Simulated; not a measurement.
System: rocksalt RbBr, space group Fm-3m (No. 225), 2 atoms in the primitive cell, relaxed with r2SCAN; cubic a = 6.922 Å. Run without spin-orbit coupling: PBE, built-in PAW set, 6×6×6 k mesh, 420 eV cutoff, Fermi-Dirac smearing of 0.02 eV. Run with it: PBE, built-in PAW set, 6×6×6 k mesh, 420 eV cutoff, fixed occupations. Neither carries moments.

Without spin-orbit coupling the direct gaps are 4.29 eV at Γ and 7.07 eV at L.

> What does spin-orbit coupling change near the gap?

The threefold valence top at Γ (six states with spin) splits into a fourfold level on top and a twofold one 0.49 eV below it, the split-off level. The vertical gap goes from 4.29 to 4.13 eV at Γ and from 7.07 to 6.92 eV at L. A third of the splitting is 0.16 eV, which accounts for the change at Γ: the fourfold level rises by about that much. The smallest gap over all k points computed narrows from 4.29 eV (valence top at Γ, conduction bottom at Γ) to 4.13 eV.

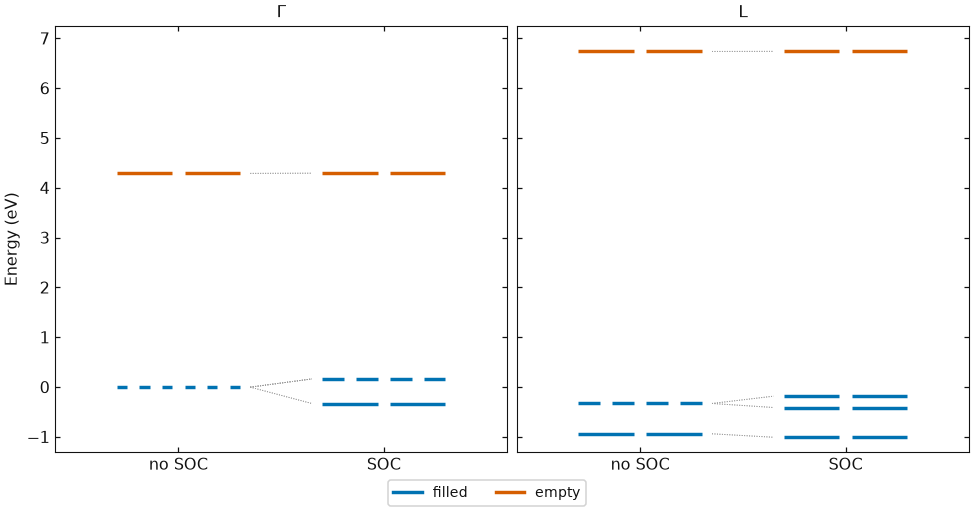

Levels at Γ and L, each bar one state with spin counted. Zero is the valence top without spin-orbit coupling, and the two sets are aligned on the mean of the six top valence states at Γ.

LDA, GGA and most meta-GGA functionals understate gaps.

Of two timed runs behind this (inputs of 2 atoms), the shorter took 0.59 s of wall time and the longer 4 s, on 2 to 4 threads of Arm Neoverse V1 (where recorded). For example: PBE single point, 0.59 s on 4 threads. Some hosts were shared with other jobs. The program was a development build.
